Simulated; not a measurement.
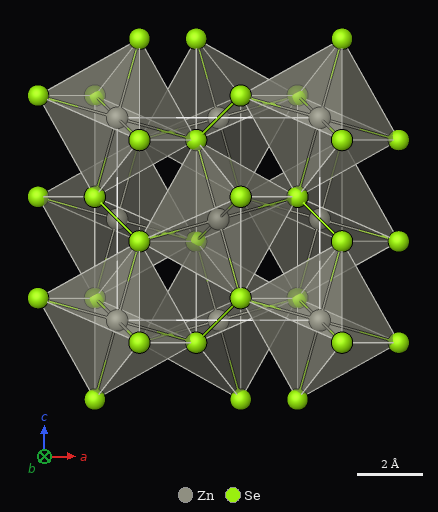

Solid ZnSe₂ (built on the database structure type), before the relaxation. The picture is a polyhedral view of the cell of the calculation, seen along the b axis.

Method: DFT, r2SCAN+rVV10, plane waves, PAW.

The input:
```yaml
crystal:
  lattice:
    - [6.2392190548, 0.0, 0.0]
    - [0.0, 6.2392190548, 0.0]
    - [0.0, 0.0, 6.2392190548]
  atoms:
    - { symbol: Zn, position: [0.5, 0.5, 0.0] }
    - { symbol: Zn, position: [0.5, 0.0, 0.5] }
    - { symbol: Zn, position: [0.0, 0.5, 0.5] }
    - { symbol: Zn, position: [0.0, 0.0, 0.0] }
    - { symbol: Se, position: [0.1099629634, 0.8900370366, 0.3900370366] }
    - { symbol: Se, position: [0.8900370366, 0.3900370366, 0.1099629634] }
    - { symbol: Se, position: [0.3900370366, 0.1099629634, 0.8900370366] }
    - { symbol: Se, position: [0.6099629634, 0.6099629634, 0.6099629634] }
    - { symbol: Se, position: [0.8900370366, 0.1099629634, 0.6099629634] }
    - { symbol: Se, position: [0.1099629634, 0.6099629634, 0.8900370366] }
    - { symbol: Se, position: [0.6099629634, 0.8900370366, 0.1099629634] }
    - { symbol: Se, position: [0.3900370366, 0.3900370366, 0.3900370366] }
kpoints:
  mp_grid: { grid: [4, 4, 4] }
hamiltonian:
  xc: r2scan
  dispersion: rvv10
scf:
  occupations: { method: fermi_dirac, width: 0.03 }
relax:
  f_tol: 0.01
  cell: {}
  max_steps: 120
```

Run as
```bash
dft run input.yaml --threads 4 --pin off --max-ram 4608MiB --backend cpu --events-out ev --progress --plain --runs-dir out
```

> What does the optimiser find from here?

The energy falls by 20.3 meV per cell of the calculation in 2 accepted moves (3 points after the start). The largest force component goes from 0.1 to 0.00071 eV/Å. The pressure goes from 0.96 to 0.00 GPa. At 1 point the geometry stayed and the basis and grid were re-selected for the new cell (energy shift of 0.5 meV per cell of the calculation at most each time). The largest moves relative to the cell, 0.012 Å, are those of 8 atoms (Se5, Se6, Se7, Se8 and others). Se8 goes along [−1 −1 −1]. Zn stays in place. The drawn cell changes as follows: a = b = c 6.239 → 6.273 Å (+0.5 %); the volume changes by +1.6 %. Among the contacts that change: Zn1–Se10 2.620 → 2.637 Å, Se5–Se9 2.377 → 2.365 Å. The space group stays Pa-3 (No. 205). Cost: 52 s on 4 threads of Arm Neoverse V1, on a shared host, peak memory 1.7 GiB.
